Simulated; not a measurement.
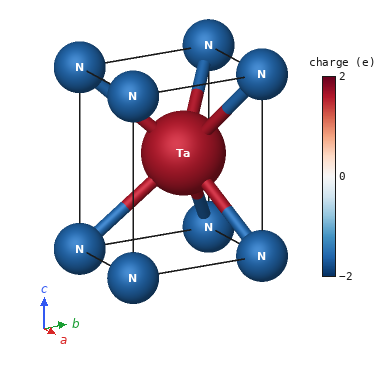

The image is a ball-and-stick drawing of a crystal, viewed slightly off an axis. One simulation cell is outlined, and atoms on its boundary appear in each equivalent place. The atoms of this TaN cell are coloured by their Bader charge.

Calculation details: unnamed code, DFT PBEsol, scalar-relativistic, plane waves, PAW; an energy cutoff of 420 eV, an 18×18×14 sampling of the Brillouin zone, Gaussian smearing of 0.1 eV, no spin polarisation.

**Which way does the charge move?**

Most positive: Ta; most negative: N. Charges: about Ta +1.6 e; N -1.6 e.

The structure was taken from a structure as deposited in the Crystallography Open Database. Earlier steps of the study may have refined or changed the cell and positions. The program was used for an electronic-structure calculation on it.

Time and hardware: a run of the PBEsol single point behind this (2 atoms in its input) took 25 s on one thread of Intel Xeon 6975P-C (Granite Rapids), with a peak memory of 0.46 GiB. The host was shared, and the program was a development build.
